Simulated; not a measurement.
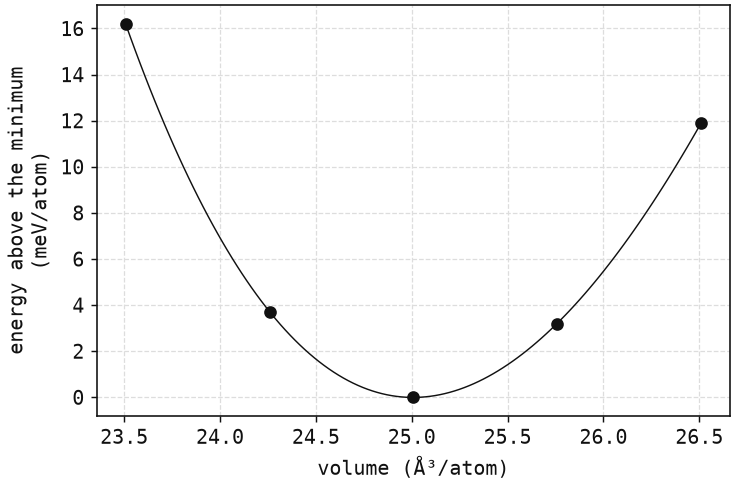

The plot gives the computed energy above the minimum against volume.

How it was computed, with an electronic-structure code: third-order Birch-Murnaghan fit to density functional energies at scaled volumes of the given relaxed cell, shape and atoms relaxed at each volume (as far as symmetry leaves them free); energies count from the fitted minimum; plane waves with PAW datasets, Γ-centred k mesh. Level: PBEsol, no spin polarisation.

Q: For which of these solids was it computed?
A. PbO₂, P4_2/mnm (No. 136)
B. YPt₂, Fd-3m (No. 227)
C. SbAs, R3m (No. 160)

A: C, SbAs: energy above the minimum from 0.0 meV/atom to 16.2 meV/atom, V0 25.01 Å³/atom, B0 49.2 GPa. The others give: YPt₂, energy above the minimum from 0.0 meV/atom to 42.4 meV/atom, V0 18.25 Å³/atom, B0 183 GPa; PbO₂, energy above the minimum from −0.1 meV/atom to 105.4 meV/atom, V0 14.21 Å³/atom, B0 123 GPa.

For PbO₂, limits of the calculation: a crossing between the sampled k points may be missed; the gap is small or closes, and spin-orbit coupling could change it.

Run times: 18 of the runs behind this (inputs of 2 to 6 atoms) needed 7.3 s to 4.7 min of wall time each (median 1.7 min), on one thread of various Arm Neoverse and Intel Xeon processors. The hosts were shared with other jobs. The program was a development build.
